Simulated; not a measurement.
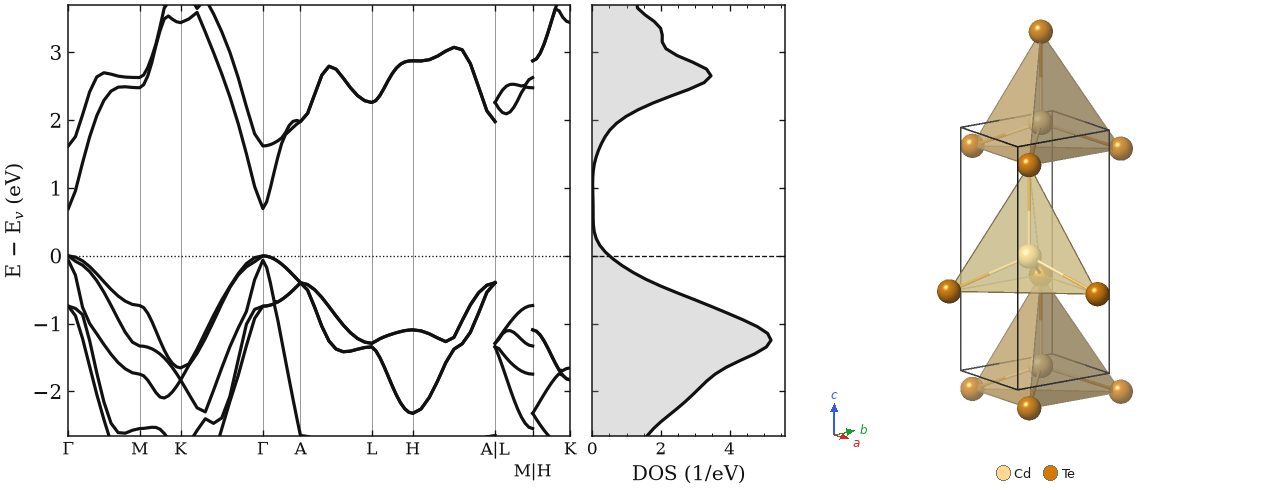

Band structure and density of states, beside the structure. Energies are counted from the top of the valence band. The DOS curve is built from the levels of the k mesh with Gaussians 0.55 eV wide, which also blur the band edges; ripples of that width can come from the mesh.

System: wurtzite CdTe, space group P6_3mc, 4 atoms in the cell, relaxed with r2SCAN.

```cif
data_structure
_symmetry_space_group_name_H-M 'P 1'
_symmetry_Int_Tables_number 1
_cell_length_a 4.6341
_cell_length_b 4.6341
_cell_length_c 7.5963
_cell_angle_alpha 90.000
_cell_angle_beta 90.000
_cell_angle_gamma 120.000
_cell_volume 141.27
loop_
_atom_site_label
_atom_site_type_symbol
_atom_site_fract_x
_atom_site_fract_y
_atom_site_fract_z
_atom_site_occupancy
Cd1 Cd 0.33333 0.66667 0.00027 1
Cd2 Cd 0.66667 0.33333 0.50027 1
Te1 Te 0.33333 0.66667 0.37473 1
Te2 Te 0.66667 0.33333 0.87473 1
```

Level of theory: PBE, built-in PAW set, no spin polarisation, no spin-orbit coupling, 6×6×4 k mesh, 420 eV cutoff, Fermi-Dirac smearing of 0.02 eV.

Is there a gap? Give its size, its kind and where the band edges lie.

Answer. The bands leave a gap. The gap along this path is 0.70 eV and direct: both edges lie at Γ.

How many bands meet at the valence-band top?

Answer. Two bands meet at the valence-band top at Γ: it is doubly degenerate (spin aside). The next level lies only 0.07 eV lower.

Spin-orbit coupling is left out, which matters for Te. LDA, GGA and most meta-GGA functionals understate gaps. The usual form of CdTe is zincblende.

Run time: the PBE band structure behind this (4 atoms in its input) took 33 s of wall time on 2 threads of Arm Neoverse N1, with a peak memory of 0.56 GiB. Launch command: `dft run input.yaml --threads 2 --pin off --max-ram 2211MiB --backend cpu --events-out ev --progress --plain --runs-dir out`. The host was shared, so the time is rough. The program was a development build.
